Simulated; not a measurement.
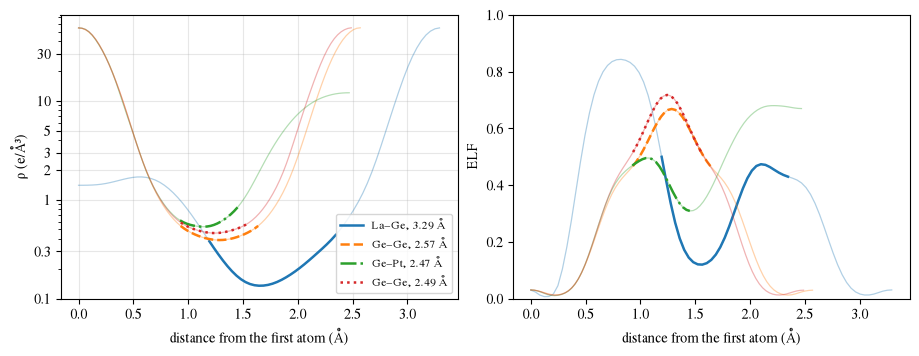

Figure 1: LaGe₁₂Pt₄. Valence electron density and electron localisation function along straight lines between neighbouring atoms. Thin, pale parts lie inside the atomic spheres.

Space group Im-3; a structure from a database of computed crystals, not necessarily the ambient phase; computed without spin polarisation.

Computed with an electronic-structure code, DFT LDA, scalar-relativistic, plane waves, PAW.

Core electrons are frozen (PAW), and the valence fields are smoothed inside the atomic spheres.

Question: Compare the contacts.

Answer: La–Ge (3.29 Å): ρ is about 0.13 e/Å³ halfway; the ELF is about 0.15 at the midpoint; no shared electron pair shows on this line.
Ge–Ge (2.57 Å): ρ is about 0.39 e/Å³ halfway; the ELF peaks at about 0.65 between the atoms.
Ge–Pt (2.47 Å): ρ at the midpoint is about 0.56 e/Å³; the ELF is about 0.40 at the midpoint.
Ge–Ge (2.49 Å): ρ is about 0.46 e/Å³ halfway; the ELF peaks at about 0.70 between the atoms.

The LDA cell relaxation behind this (17 atoms in its input) took 79 s on 4 threads of Intel Xeon Platinum 8488C (Sapphire Rapids), with a peak memory of 1.7 GiB. The host was shared, so the time is rough. The program was a development build.
